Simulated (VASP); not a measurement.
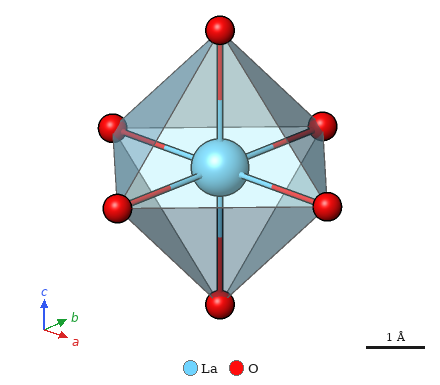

Coordination of La in LaO (Fm-3m). Shape measures S are computed against regular polyhedra or, for capped shapes, the nearer of the equal-edge and equal-bond forms. Source: a cell listed in the Materials Project, as set up for an electronic-structure calculation.

What geometry does the central atom have?

LaO6: an essentially ideal octahedron (coordination number 6, S = 0.00; next best trigonal prism, S = 16.7).

Does the central atom sit at the centroid of its ligands?

Yes, to within 0.01 Å; the site symmetry is m-3m.

How long are the bonds?

6 × La–O 2.57 Å. The next neighbour, not counted, lies at 3.64 Å.

The PBE single point behind this (2 atoms in its input) took 53 s of wall time on one MPI rank of Intel Xeon Platinum 8375C (Ice Lake). The command was `mpirun -np 1 vasp_std > vasp.out`. The host was shared with other jobs.
